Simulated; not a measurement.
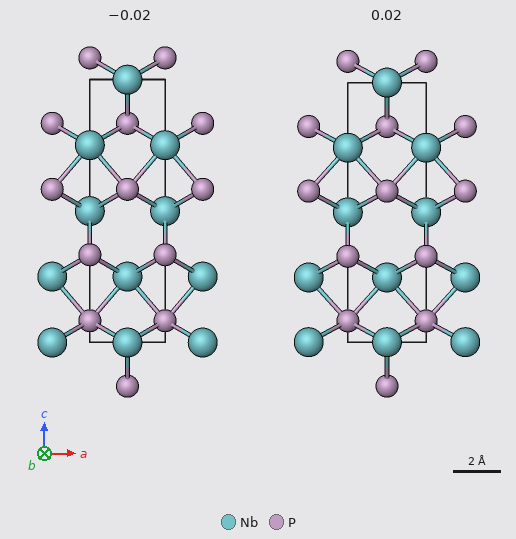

Crystalline NbP (set up in I4_1md), under uniaxial strain along a (b, c and atoms relaxed), with energies (extrapolated to zero smearing) counted from the relaxed crystal, which is the row at zero. The picture shows the first and the last member. A ball-and-stick model of the cell of the calculation, seen along the b axis.

Computed with an electronic-structure code: DFT PBEsol, scalar-relativistic, plane waves, PAW. Set-up: plane-wave cutoff 420 eV; k-point mesh 10 × 10 × 4; occupations gaussian; smearing width 0.1 eV; no spin polarisation; force threshold 0.008 eV/Å.

```json
{"strain": "−0.02", "energy (meV/atom)": "4.46", "a (Å)": "3.254", "b (Å)": "3.344", "c (Å)": "11.370"}
{"strain": "−0.01", "energy (meV/atom)": "1.01", "a (Å)": "3.287", "b (Å)": "3.331", "c (Å)": "11.335"}
{"strain": "0.0", "energy (meV/atom)": "0.00", "a (Å)": "3.320", "b (Å)": "3.320", "c (Å)": "11.290"}
{"strain": "0.01", "energy (meV/atom)": "?", "a (Å)": "?", "b (Å)": "?", "c (Å)": "?"}
{"strain": "0.02", "energy (meV/atom)": "4.49", "a (Å)": "3.387", "b (Å)": "3.296", "c (Å)": "11.228"}
```

Question: Estimate the missing row from the others, and compare with the calculation.

Answer: A parabola through three neighbouring rows (−0.01, 0.0, 0.02) gives, with Lagrange weights, (−0.3333)(1.01) + (1.0000)(0.00) + (0.3333)(4.49) = 1.16 meV/atom. The calculation gives 1.14 meV/atom (a = 3.353 Å, b = 3.307 Å, c = 11.262 Å). The estimate is 0.02 meV/atom too high. From the first member to the last: Nb–Nb 3.254 → 3.387 Å, Nb–Nb 3.306 → 3.247 Å, Nb–P 2.509 → 2.529 Å.

The whole series:

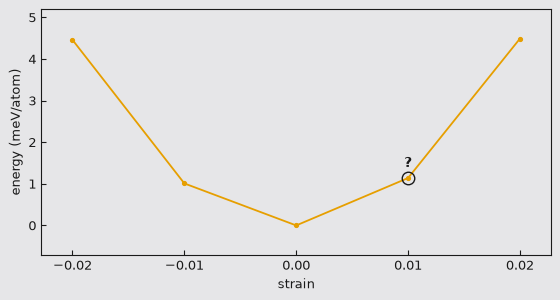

Whether another phase lies lower wasn't checked.

Wall times with 8 atoms in the input, where recorded: PBEsol single point, 27 s on one thread of AMD EPYC 7R43 (Zen 3); PBEsol cell relaxation (4 runs), 4.5 min each on one thread of Arm Neoverse V2. Launch command: `dft run input.yaml --threads 1 --pin off --max-ram 2560MiB --backend cpu --events-out ev --progress --plain --runs-dir out`. This isn't a like-for-like benchmark. The hosts were shared, so the times are rough. The program was a development build.
